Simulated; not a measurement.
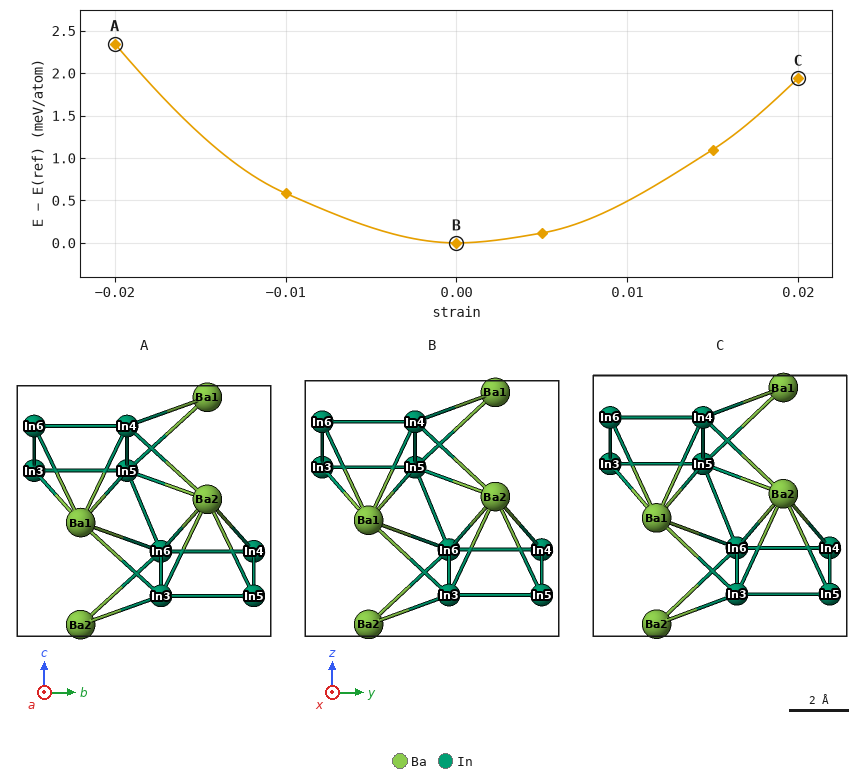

Energy scan for crystalline BaIn2 (Imma), in which the cell is strained along z alone, with the atoms kept at their fractional coordinates. x, y and z are the Cartesian axes of the input. The lettered frames are marked on the plot. Style: ball-and-stick. Shown: the conventional cell (2 times the calculation's cell), along the a axis. Lengths and directions refer to the drawn axes.

All numbers below come from DFT PBE, scalar-relativistic, plane waves, PAW. (plane-wave cutoff 420 eV; k-point mesh 10 × 10 × 10; occupations gaussian; smearing width 0.15 eV; no spin polarisation). Energies (free energies at the smearing named) are counted from the relaxed crystal.

**What does the scan show?**

The lowest computed point lies at the strain 0.00 (0.00 meV/atom). The end points stand at 2.35 meV/atom (−0.02) and 1.94 meV/atom (0.02). The curvature at zero strain, (1/V) d²E/dε², is about 51 GPa; it is C₃₃ with clamped ions. The distortion keeps the space group Imma. At the strain −0.02 the cell of the drawing goes c 8.703 → 8.529 Å.

Run times: 6 of the runs behind this (PBE single point; inputs of 6 atoms) took 89 s to 2 min of wall time each (median 93 s), on one thread of Arm Neoverse V1. Launch command: `dft run input.yaml --threads 1 --pin off --max-ram 2560MiB --backend cpu --events-out ev --progress --plain --runs-dir out`. The hosts were shared, and the program was a development build.
